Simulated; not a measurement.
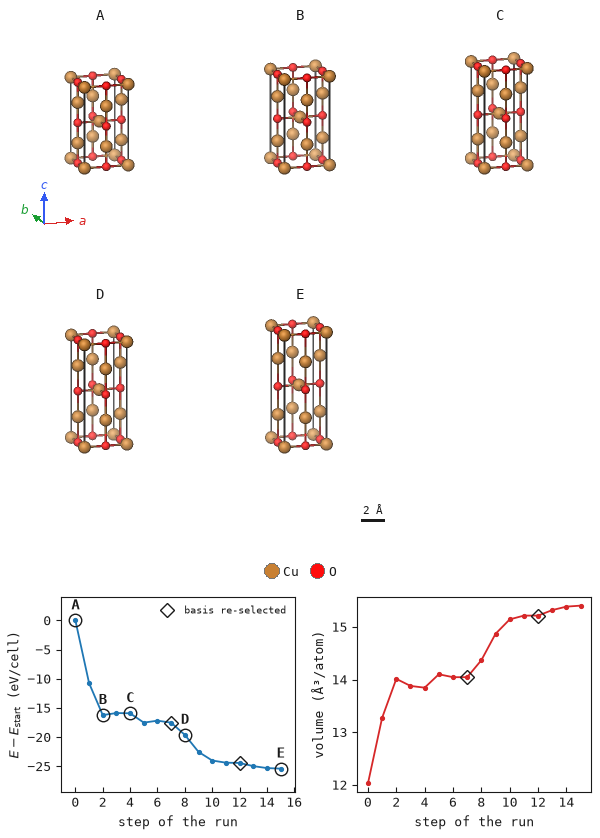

Frames of a relaxation of crystalline Cu3O2 (set up in I4/mmm) (cell charge −6), marked on the history of the run. Style: ball-and-stick. Shown: the conventional cell (2 times the calculation's cell), slightly off an axis. Lengths and directions refer to the drawn axes.

The run lets cell and atoms move.

Method: Kohn-Sham DFT of a periodic cell, PBEsol, built-in PAW.

Input file:
```yaml
crystal:
  lattice:
    - [-2.022982, 2.022982, 3.673617]
    - [2.022982, -2.022982, 3.673617]
    - [2.022982, 2.022982, -3.673617]
  atoms:
    - { symbol: Cu, position: [0.0, 0.0, 0.0] }
    - { symbol: Cu, position: [0.75, 0.25, 0.5] }
    - { symbol: Cu, position: [0.25, 0.75, 0.5] }
    - { symbol: O, position: [0.5, 0.0, 0.5] }
    - { symbol: O, position: [0.0, 0.5, 0.5] }
hamiltonian:
  xc: pbesol
  pseudopotentials: { kind: paw }
kpoints:
  mp_grid: { grid: [9, 9, 9] }
scf:
  occupations: { method: fermi_dirac, width: 0.05 }
  max_iter: 80
output:
  forces: true
  stress: true
  eigenvalues: true
relax:
  f_tol: 0.01
  max_steps: 40
  cell: { stress_tol: 0.05 }
total_charge: -6
```

Run as
```bash
dft run input.yaml --threads 2 --pin off --max-ram 5632MiB --backend cpu --events-out ev --progress --plain --runs-dir out
```

### What happens along the run?

The run was cut off at its time limit before the relaxation converged, so the last structure is only a point on the way. The input was poor on purpose: a charge that the system can't hold. The atoms keep their places relative to the cell (all moves are under 0.005 Å). The volume changes by +28.1 %, with a = b 4.046 → 3.891 Å (−3.8 %), c 7.347 → 10.174 Å (+38.5 %). Near-neighbour distances that change, for instance: Cu–O 1.837 → 2.543 Å, Cu–O 2.023 → 1.946 Å. The space group stays I4/mmm (No. 139). After 13 accepted moves (15 points after the start) the energy has fallen by 25.392 eV per cell of the calculation. All forces vanish by symmetry, so only the cell relaxes. Pressure: 38.98 GPa at the start and −0.01 GPa at the end. At 2 points the geometry stayed and the basis and grid were re-selected for the new cell (energy shift of 0.340 eV per cell of the calculation at most each time). The run took 40 s on 2 threads of AMD EPYC 9R45 96-Core Processor (Zen 5), with other jobs on the host, peak memory 0.58 GiB. Energy changes below include the shifts from bases selected anew. From step 0 to 2: volume +16.5 %, energy −16.218 eV per cell of the calculation. From step 2 to 4: volume −1.2 %, energy +0.306 eV per cell of the calculation. From step 4 to 8: volume +3.8 %, energy −3.699 eV per cell of the calculation. From step 8 to 15: volume +7.2 %, energy −5.781 eV per cell of the calculation.

```
step  E − E(0), meV/atom  pressure, GPa  volume, Å³/atom                      note
   0                0.00          38.98           12.027                          
   1            -2148.27          18.68           13.273                          
   2            -3243.56           8.40           14.013                          
   3            -3173.17           5.84           13.879                          
   4            -3182.34           3.16           13.846                          
   5            -3501.67          -0.59           14.100                          
   6            -3434.92          -0.01           14.045                          
   7            -3502.96           5.73           14.045  same geometry, new basis
   8            -3922.18           3.78           14.368                          
   9            -4504.64           1.31           14.869                          
  10            -4800.35           0.28           15.143                          
  11            -4875.18           0.01           15.215                          
  12            -4883.42           0.33           15.215  same geometry, new basis
  13            -4992.28           0.16           15.319                          
  14            -5059.62           0.01           15.385                          
  15            -5078.38          -0.01           15.404
```

Limits of the set-up: the cell is charged, on a uniform background, and energies carry no finite-size correction.
